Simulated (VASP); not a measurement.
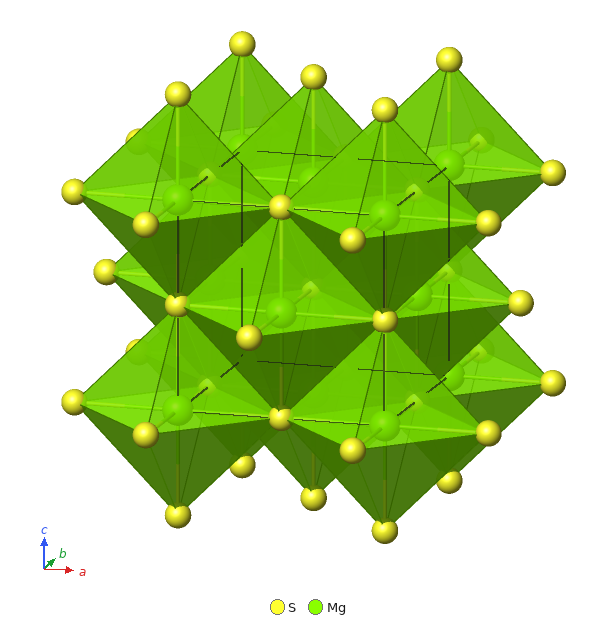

MgS, rock salt (NaCl type), space group Fm-3m (No. 225), a = 5.203 Å, b = 5.203 Å, c = 5.203 Å, α = 90.00°, β = 90.00°, γ = 90.00°. An orthographic polyhedral view of the structure, slightly off an axis. One conventional unit cell is outlined, and atoms on its boundary appear in each equivalent place. Some atoms of the next cells are drawn as well. The cell is a structure as deposited in the Crystallography Open Database.

One fixed geometry was run with a growing share of exact exchange in a hybrid functional. Alike in all runs: VASP 6.6.1; functional PBE0(alpha); VASP's PAW PBE potentials, release 64 (S, Mg); cutoff 520 eV; k mesh 5 × 5 × 5 on the run's cell of 2 atoms; occupations fermi-dirac, width 0.05 eV; no spin polarisation; no spin-orbit coupling.

```tsv
share of exact exchange	gap (eV)	pressure (GPa)
0.05	3.53	0.6
0.10	3.87	0.3
0.15	4.22	0.0
0.20	4.57	-0.4
0.25	4.93	-0.7
0.30	?	?
0.40	6.00	-1.6
0.50	6.73	-2.2
```

Q: Fit a straight line to the gaps given and fill in the missing row.

A: The line is gap = 3.16 eV + 7.12 eV × share, which gives 5.29 eV at 0.30. The run gave 5.28 eV and a pressure of -1.0 GPa.

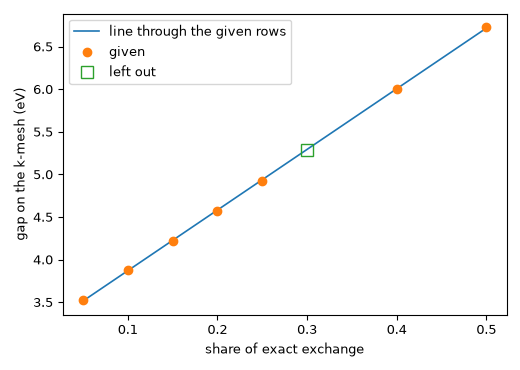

Gap against the share of exact exchange. Gaps are the least found on the k-mesh; a mesh with odd divisions misses some points on the zone boundary, so where the band edges lie there the true gap is smaller.

Caveat: the PAW data sets were made with another functional, which shifts forces and pressure a little.

Run times: 8 timed runs behind this (PBE0(alpha) single point; inputs of 2 atoms) took 51 to 69 s of wall time each (median 55 s), on one MPI rank of Intel Xeon Platinum 8488C (Sapphire Rapids). Launch command: `mpirun -np 1 vasp_std > vasp.out`. The hosts were shared with other jobs, which can slow a run.
